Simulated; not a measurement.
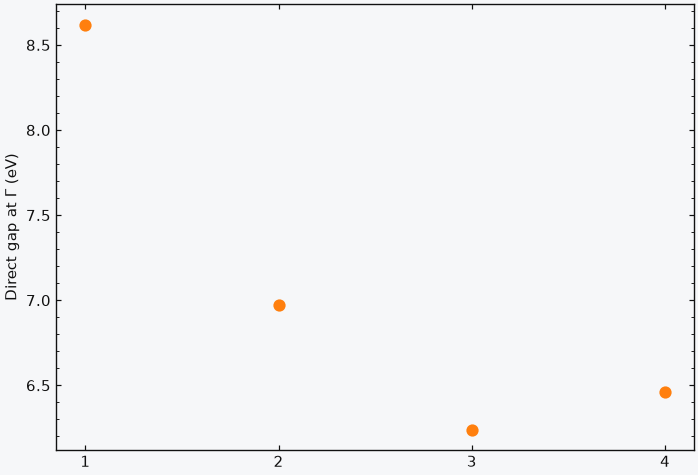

Direct gap at Γ, by several methods on one cell of BN, space group P1, 2 atoms in the cell, volume scaled by a factor 0.94; a = 2.46 Å, b = 2.46 Å, c = 3.21 Å, α = 101.11°, β = 101.11°, γ = 119.81°. All runs are without spin-orbit coupling and carry no moments. The cell is at 24 GPa in PBE. The smallest gap is indirect or lies off these points.

> Which column is which method? They are PBE, r2SCAN, PBEsol and PBE0.

1 is PBE0; 2 is r2SCAN; 3 is PBEsol; 4 is PBE.

```csv
method,program,Γ (eV)
PBEsol,unnamed code,6.24
PBE,unnamed code,6.46
r2SCAN,unnamed code,6.97
PBE0,unnamed code,8.62
```

Settings. PBEsol: built-in PAW, 13×13×9 k mesh, 420 eV cutoff, Fermi-Dirac smearing of 0.05 eV. PBE: built-in PAW, 13×13×9 k mesh, 420 eV cutoff, Fermi-Dirac smearing of 0.05 eV. r2SCAN: built-in PAW, 13×13×9 k mesh, 500 eV cutoff, Fermi-Dirac smearing of 0.05 eV. PBE0: built-in PAW, 6×6×4 k mesh, 420 eV cutoff, Fermi-Dirac smearing of 0.05 eV.

These are four of the 5 methods that were run on this cell. The usual form of BN is layered hexagonal. PBEsol, r2SCAN and PBE0: the PAW data sets were made with another functional. LDA, GGA and most meta-GGA functionals understate gaps. PBE0: the k mesh is coarse, so the values aren't converged, least of all with exact exchange. Over all k points computed the smallest gap is 2.67 eV in PBEsol, 2.81 eV in PBE, 3.26 eV in r2SCAN and 4.87 eV in PBE0, and such a mesh can miss a smaller one.

Wall-clock times with 2 atoms in the input: PBE single point, 5.7 s on 2 threads; PBEsol single point, 9.4 s on one thread; PBE0 single point, 16 s on 2 threads; r2SCAN single point, 21 s on one thread. They ran on Intel Xeon at 2.3 GHz or Intel Xeon at 2.7 GHz. The times give a sense of scale, and aren't a controlled comparison. The hosts were shared, and the program was a development build.
